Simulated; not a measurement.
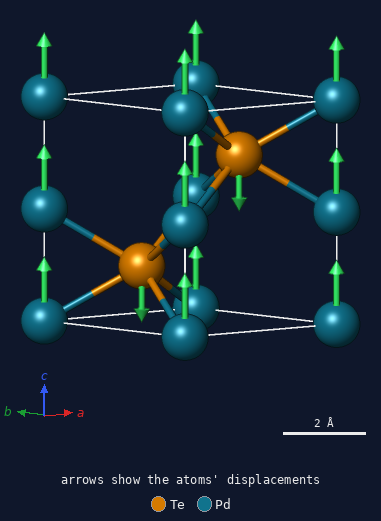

One vibrational mode of crystalline TePd at the zone centre. Displacements are drawn as green arrows; their common scale and sign are arbitrary. The picture is a ball-and-stick view of the cell of the calculation, seen from a free direction.

The calculation used DFT LDA, scalar-relativistic, plane waves, PAW. Set-up: plane-wave cutoff 420 eV; k-point mesh 12 × 12 × 8; occupations fermi dirac; smearing width 0.15 eV; no spin polarisation.

The frequencies depend somewhat on the k-mesh and the smearing.

### What mode is this, and where does it lie in the spectrum?

This is the A₂u mode at 14.7 meV, optical level 3 of 6, counted from below, infrared-active by symmetry. The Pd sublattice moves against the Te sublattice, along c; the kinetic energy is shared as Pd 55 %, Te 45 %. In this calculation the crystal has no gap, so free carriers would screen its infrared response.

Cost: the LDA phonon run behind this took 19 min of wall time on one thread of Arm Neoverse V1, with a peak memory of 2.4 GiB. The host was shared, so the time is rough. The program was a development build.
